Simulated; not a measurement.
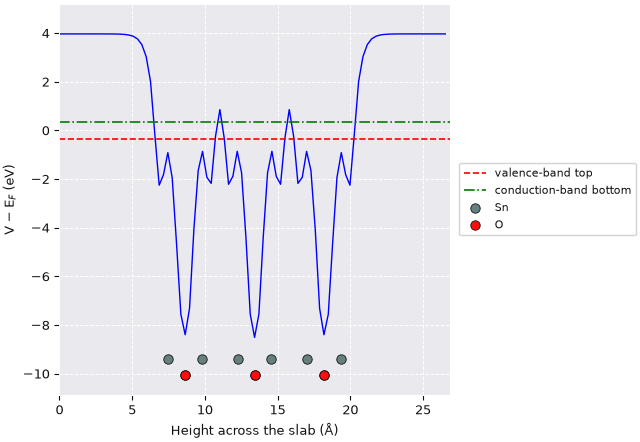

Plane-averaged electrostatic potential energy of an electron across the slab; circles at the bottom mark the heights of the atoms (positions after relaxation).

System: a (001) slab cut from SnO (Cmce), ended by Sn planes, 12 atoms in the cell. Starting structure of the relaxation:

```xyz
12
Lattice="3.8361 0.0000 0.0000 0.0000 3.8361 0.0000 0.0000 0.0000 26.8351" Properties=species:S:1:pos:R:3 pbc="T T T"
Sn    0.0004    0.0004    7.5000
O     0.0007    1.9187    8.6586
O     1.9187    0.0007    8.6586
Sn    1.9185    1.9185    9.8172
Sn    3.8356    3.8356   12.2589
O     3.8354    1.9173   13.4176
O     1.9173    3.8354   13.4176
Sn    1.9175    1.9175   14.5761
Sn    0.0004    0.0004   17.0179
O     0.0007    1.9187   18.1765
O     1.9187    0.0007   18.1765
Sn    1.9185    1.9185   19.3351
```

Method: DFT PBE+D3(BJ), scalar-relativistic, plane waves, PAW, no spin polarisation, 9×9×1 k mesh.

What are the ionisation potential and the electron affinity of the slab?

Answer. From the vacuum level at the right face the ionisation potential is 4.30 eV and the electron affinity 3.64 eV; the left face gives the same. The slab's gap, their difference before rounding, is 0.66 eV. The two vacuum levels agree, so the slab has no net dipole along its normal.

How thick are slab and vacuum?

Answer. The outermost atoms are 11.9 Å apart, which leaves 14.9 Å of vacuum in a cell 26.8 Å high.

Timing: the PBE+D3(BJ) relaxation behind this (12 atoms in its input) took 6.1 min on one thread of Intel Xeon at 2.7 GHz, with a peak memory of 0.86 GiB. Launch command: `dft run input.yaml --threads 1 --pin off --max-ram 2560MiB --backend cpu --events-out ev --progress --plain --runs-dir out`. The host was shared with other jobs. The program was a development build.
